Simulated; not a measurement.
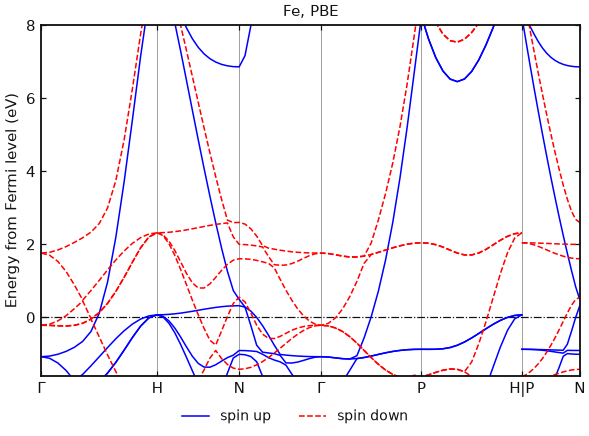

What does this figure show?

Band structure of bcc Fe, space group Im-3m, 1 atom in the primitive cell (cubic a = 2.886 Å). Method: PBE, built-in PAW earlier set, collinear spin, ferromagnetic start, no spin-orbit coupling, 13×13×13 k mesh, 950 eV cutoff, Fermi-Dirac smearing of 0.05 eV. Energies are counted from the Fermi level.

A metal: bands cross the Fermi level along this path. At Γ the nearest levels lie 0.21 eV below and 1.76 eV above the Fermi level.

The run ends ferromagnetic, with 2.24 μB a cell. The cell is at −10 GPa in this functional. Bands are joined in order of energy, so crossings between the computed points show as kinks or gaps.

The PBE band structure behind this took 4.2 s on 2 threads of Arm Neoverse V2, with a peak memory of 0.35 GiB. The host was shared with other jobs. The program was a development build.
